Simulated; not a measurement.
Rh: phonon calculation

The run: phonon calculation of Rh (P6₃/mmc, 4 atoms in the cell). Method and program: DFT PBEsol, scalar-relativistic, plane waves, PAW, no spin polarisation.

The structure derives from a Materials Project entry. It belongs to a series of runs on one base structure; here: zone-centre phonons at 5 GPa.

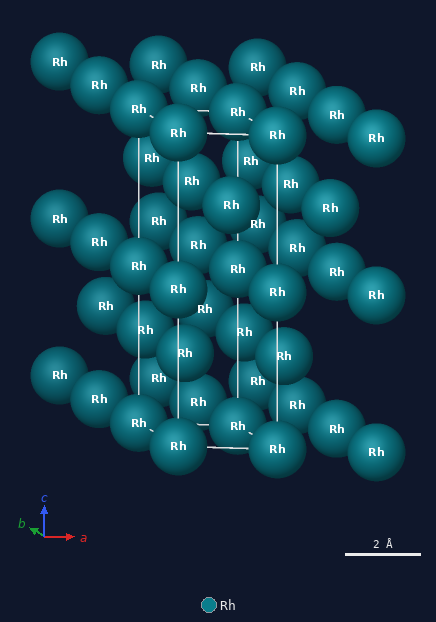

Fig. 1: The input geometry (spheres-only view of the cell of the calculation, repeated 2 × 3 × 1, seen slightly off an axis).

Summary

- outcome: converged
- space group (tolerance 0.01 Å): P6₃/mmc (194)
- electrons treated: 68
- free energy: −25355.0979 eV
- Fermi energy: 23.125 eV
- gap on the k-point mesh: none (metallic)
- hardware: 1 thread of Intel Xeon (Granite Rapids), 32 GiB of memory available, shared host
- wall time: 8.3 min
- peak memory: 2.5 GiB

Notes

Results are sensitive to the k-point mesh.

Input file
```yaml
crystal:
  lattice:
    - [2.6644442623, 0.0, 0.0]
    - [-1.3322221312, 2.3074764181, 0.0]
    - [0.0, 0.0, 8.6849126519]
  atoms:
    - { symbol: Rh, position: [0.0, 0.0, 0.0] }
    - { symbol: Rh, position: [0.3333333333, 0.6666666667, 0.25] }
    - { symbol: Rh, position: [0.0, 0.0, 0.5] }
    - { symbol: Rh, position: [0.6666666667, 0.3333333333, 0.75] }
basis:
  ecutwfc: 420
kpoints:
  mp_grid: { grid: [18, 18, 6] }
hamiltonian:
  xc: pbesol
scf:
  occupations: { method: fermi_dirac, width: 0.15 }
output:
  eigenvalues: true
phonons:
  method: dfpt
  eigenvectors: true
```

Command:
```bash
dft run input.yaml --threads 1 --pin off --max-ram 3072MiB --backend cpu --events-out ev --progress --plain --runs-dir out
```

The program's output
```
band count auto-derived: 42 (N_el = 68.0; filled up to band 34; 41 by the electrons, moments and atoms)
Engine: dft, x86_64-unknown-linux-gnu
Pseudopotentials: kind: paw
Pseudopotential: Rh, paw, valence charge 17, recommended cutoff 420 eV (normal), Rh.paw
Functional definition: PBEsol
  exchange = pbesol_x
  correlation = pbesol_c
Crystal: 4 atoms, lattice volume = 53.396 Å³
Basis set: ecut = 420 eV, 1079 PW (Γ), exchange–correlation on 36×36×120 points (8 copies of the dense FFT grid, shifted against one another)
Bands: 42, of which v1, the nominal top of the filled ones, is band 34 counted from 1 (33 counted from 0)
Symmetry: 24 space group operations
k-points: 524 of 1944 (irreducible under 2 space group operations, time reversal used)
Non-local potential: Rh, projectors of the file, l = 0: 3, l = 1: 2, l = 2: 2, l = 3: 1
PAW form: soft (Blöchl's): semilocal exchange-correlation on the pseudo side does not see the compensation charge
PAW frozen core: Rh, regenerated for the run's functional, and the local potential with it (the file was generated under x = pbe(κ = 0.804, μ = 0.2195149727645171), c = pbe(β = 0.06672455060314922))
PAW one-centre angular grid: Rh, 590 points (default); XC on 64 Gauss nodes
Initial density: superposition of atomic densities (neutral atoms: chi_scale 0, normalization atom), corrected by the library's trained network
Initial wavefunctions: pseudopotential atomic-orbital guess
Functional: x = pbesol(κ = 0.804, μ = 0.12345679012345678), c = pbesol(β = 0.046)
SCF iter   1: F=—  HF=-25355.106977 eV  |F-HF|=—  |Δ(HF+E_count)|=         —  Δρ=1.10e-2  dr2=4.58e-2  ethr=1.77e-3  ⟨swp⟩=5.6  Hψ=74980  notcnv=0  defer=43
preconditioner: auto → Kerker (q_TF=auto, 2.840 Å⁻¹)  [metal: Δε(μ)=0.009 eV  Ē_g=7.764 eV  σ=0.150 eV  W_gap=0.02  n_scr=24 (ndim 8)  ℏωp=30.5 eV  f_vac=0.000  D(μ)=5.47/eV (n_scr^D=64)]
SCF iter   2: F=—  HF=-25355.100749 eV  |F-HF|=—  |Δ(HF+E_count)|=   6.23e-3  Δρ=5.28e-3  dr2=9.73e-3  ethr=6.73e-5  ⟨swp⟩=2.4  Hψ=35456  notcnv=0  defer=45
SCF iter   3: F=—  HF=-25355.097827 eV  |F-HF|=—  |Δ(HF+E_count)|=   2.92e-3  Δρ=8.38e-4  dr2=1.30e-4  ethr=1.43e-5  ⟨swp⟩=2.0  Hψ=30918  notcnv=0  defer=45
SCF iter   4: F=—  HF=-25355.097849 eV  |F-HF|=—  |Δ(HF+E_count)|=   2.22e-5  Δρ=1.32e-4  dr2=5.95e-6  ethr=1.90e-7  ⟨swp⟩=2.2  Hψ=35701  notcnv=0  defer=45
SCF iter   5: F=—  HF=-25355.097851 eV  |F-HF|=—  |Δ(HF+E_count)|=   1.42e-6  Δρ=2.90e-5  dr2=2.39e-7  ethr=8.75e-9  ⟨swp⟩=2.3  Hψ=38496  notcnv=0  defer=45
SCF iter   6: F=—  HF=-25355.097851 eV  |F-HF|=—  |Δ(HF+E_count)|=   1.91e-8  Δρ=4.90e-6  dr2=1.45e-8  ethr=3.51e-10  ⟨swp⟩=2.0  Hψ=36637  notcnv=0  defer=45
SCF iter   7: F=—  HF=-25355.097851 eV  |F-HF|=—  |Δ(HF+E_count)|=   1.39e-9  Δρ=1.35e-6  dr2=1.09e-9  ethr=2.13e-11  ⟨swp⟩=1.1  Hψ=23068  notcnv=0  defer=45
SCF iter   8: F=—  HF=-25355.097851 eV  |F-HF|=—  |Δ(HF+E_count)|=  2.07e-10  Δρ=2.67e-7  dr2=2.57e-11  ethr=1.60e-12  ⟨swp⟩=2.3  Hψ=32067  notcnv=0  defer=45
SCF iter   9: F=-25355.097851 eV  HF=-25355.097851 eV  |F-HF|=7.28e-12  |Δ(HF+E_count)|=  3.64e-12  Δρ=6.70e-8  dr2=2.27e-12  ethr=1.00e-12  ⟨swp⟩=5.7  Hψ=91915  notcnv=0
SCF 1 converged in 9 iterations: F = -25355.097851 eV  dr2 = 2.27e-12
  greatest PAW one-centre occupation: 1.000 electrons in one spin orbital (limit 2), on the Rh atom at site 2 (counted from 0), in its partial waves of l = 0
```

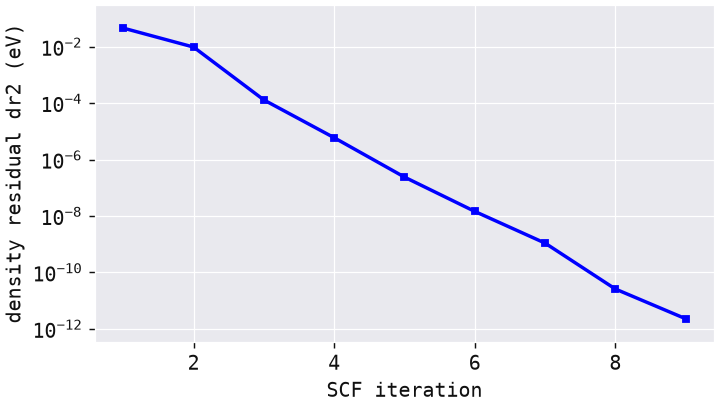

Fig. 2: Convergence of the self-consistent field: density residual dr2 against the SCF iteration. The residual falls at every step.

```
DFPT response loops at Γ: preconditioner auto → Kerker (q_TF=auto, 2.840 Å⁻¹) (partly filled bands, converged f_vac=0.000); β = 1.00, the filter's whole step (`scf.mixing.beta` (0.50) is not read by the response loops under this deck's `scf.mixing.preconditioner`; to damp them name `kerker` or `kerker_dos`, under which they read `scf.mixing.beta`, and type it under 1.00, their step now; both keys bind the ground state too); Broyden in place of MSR1
the response loops of the zone centre start from zero, take more passes and end by a threshold: the memory limit or budget leaves too little room for the subspace of the ground state's own states beside the solves, or none could be made (phonons.method)
SCF converged after 9 iterations
Free energy (F): -25355.097851 eV
Harris-Foulkes:  -25355.097851 eV  (|F-HF|=7.28e-12)
Internal energy: -25354.687293 eV  (E = F + TS)
E sigma→0 (E₀):  -25354.892572 eV
Entropy (-TS):   -0.410557 eV (-102.639 meV/atom)
Fermi energy:    23.124513 eV
--- Per-component energies (eV) ---
  E_band       = -298.243381
  E_kinetic    = 2297.139573
  E_local      = -6110.712867  (includes V_loc(G=0)·N_el)
  E_nonlocal   = 1425.639388
  E_hartree    = 2145.235719
  E_xc         = -884.087814
  E_vxc        = -1114.054649  (∫ρ·V_xc dr)
  E_paw        = -14095.486437  (= ΣΔE_a)
  E_vpaw       = -1086.729459  (= ΣTr[D̂ρ^β])
  E_aug_tail   = 0.003167  (compensation charges beyond the density's cutoff)
  E_ewald      = -10133.522821
  E_core_change = 1.104799  (= ΣΔE_core)
  E_smearing   = -0.410557  (= −TS)
  E_closure    = 0.000000  (closes the sum)
  Σ components = -25355.097851   (vs F -25355.097851, Δ=0.00e0)
--- Band table (eV; the first three rows and the last of 524) ---
  k-point 0: bands = ["-55.7854", "-55.7226", "-55.7183", "-55.6550", "-24.0560", "-23.6567", "-23.6482", "-23.3479", "-23.3479", "-23.2969", "-23.2969", "-23.2853", "-23.2853", "-23.2339", "-23.2337", "-23.2337", "14.8295", "16.6597", "16.6737", "16.6858", "19.7383", "19.7692", "19.7947", "19.7947", "19.8375", "19.8375", "19.8768", "20.2488", "20.2488", "20.3584", "20.3584", "21.6098", "21.6098", "22.2370", "22.2370", "22.7711", "22.7711", "23.5940", "23.5940", "23.7363", "31.9945", "37.4542"]
  k-point 1: bands = ["-55.7832", "-55.7374", "-55.7034", "-55.6572", "-24.0425", "-23.7583", "-23.5456", "-23.3460", "-23.3460", "-23.3068", "-23.3068", "-23.2752", "-23.2752", "-23.2484", "-23.2357", "-23.2357", "14.9024", "16.3137", "16.7048", "16.8485", "19.5465", "19.8155", "19.8155", "19.8451", "19.8618", "19.8618", "20.2128", "20.2128", "20.2488", "20.3183", "20.3183", "21.6596", "21.6596", "22.1941", "22.1941", "22.8411", "22.8411", "23.4627", "23.5464", "23.5464", "32.3433", "37.0385"]
  k-point 2: bands = ["-55.7767", "-55.7531", "-55.6877", "-55.6638", "-24.0027", "-23.8560", "-23.4451", "-23.3404", "-23.3404", "-23.3200", "-23.3200", "-23.2909", "-23.2620", "-23.2620", "-23.2413", "-23.2413", "15.1156", "15.8739", "16.7569", "16.8763", "19.5465", "19.7586", "19.8733", "19.8733", "19.9233", "19.9233", "20.1338", "20.1338", "20.2193", "20.2193", "20.9970", "21.7851", "21.7851", "22.0858", "22.0858", "22.7681", "23.0124", "23.0124", "23.4131", "23.4131", "33.2609", "35.8652"]
  k-point 523: bands = ["-55.6561", "-55.6411", "-55.6291", "-55.6141", "-23.9245", "-23.9000", "-23.8347", "-23.8124", "-23.7018", "-23.6512", "-23.5574", "-23.5486", "-23.4988", "-23.4562", "-23.3916", "-23.3820", "17.4752", "17.5609", "17.8561", "18.0617", "18.3508", "18.5919", "18.8633", "19.2368", "19.3528", "19.7328", "20.0258", "20.4672", "20.8335", "21.1914", "21.9753", "22.3371", "22.5079", "23.5694", "23.8169", "23.8999", "26.2196", "26.9329", "28.2026", "31.7236", "32.9890", "33.4403"]
--- Phonons (Γ-DFPT): 4 representative perturbations + reference, on 524 of 1944 k-points (Σ response iterations 37) ---
  k mesh reduced under 2 symmetry operations, with k and −k counted as one. Each operation leaves every solved perturbation unchanged. A smaller set is not used because it would not reduce the number of displacements times k-points to solve
  ASR residual: 4.349e-4 → 0.000e0 eV/Å²; symmetrization residual: 6.566e-6 eV/Å²
  ASR residual per site (eV/Å²): 4.35e-4 3.78e-4 4.35e-4 3.78e-4
  Γ frequencies (cm⁻¹): 0.00 0.00 0.00 94.67 94.67 116.78 116.78 147.62 147.62 204.67 205.49 260.93
  non-analytic LO–TO correction: not included (Born effective charges unavailable; polar crystals: no LO–TO splitting at Γ)
```

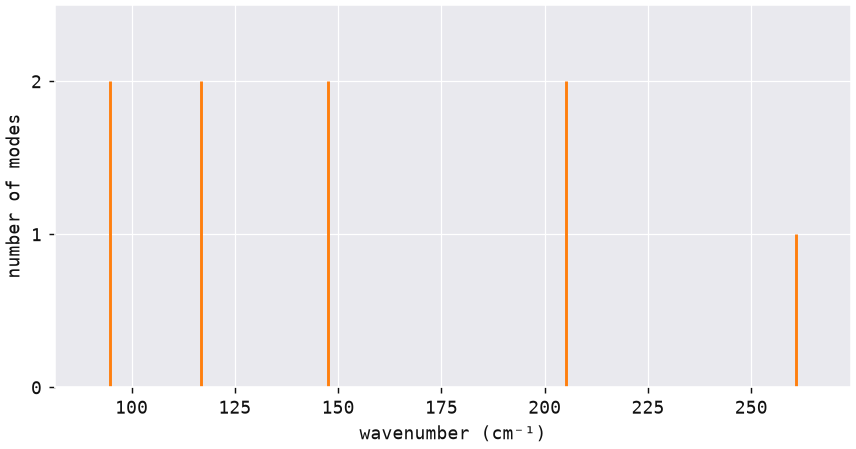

Fig. 3: Optical phonons at the zone centre (no LO–TO term); neighbouring modes closer than 3 cm⁻¹ are counted in one stick. 9 modes from 95 to 261 cm⁻¹, none imaginary.

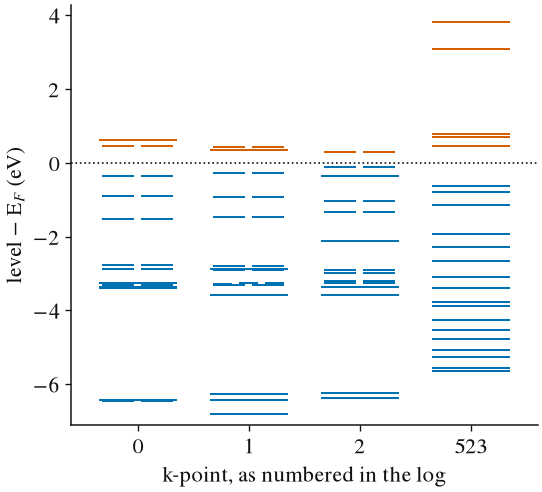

Fig. 4: Kohn–Sham levels near the Fermi level (dotted) at the few k-points that the log prints; levels within 0.02 eV of each other stand side by side. The system is metallic on the full mesh.
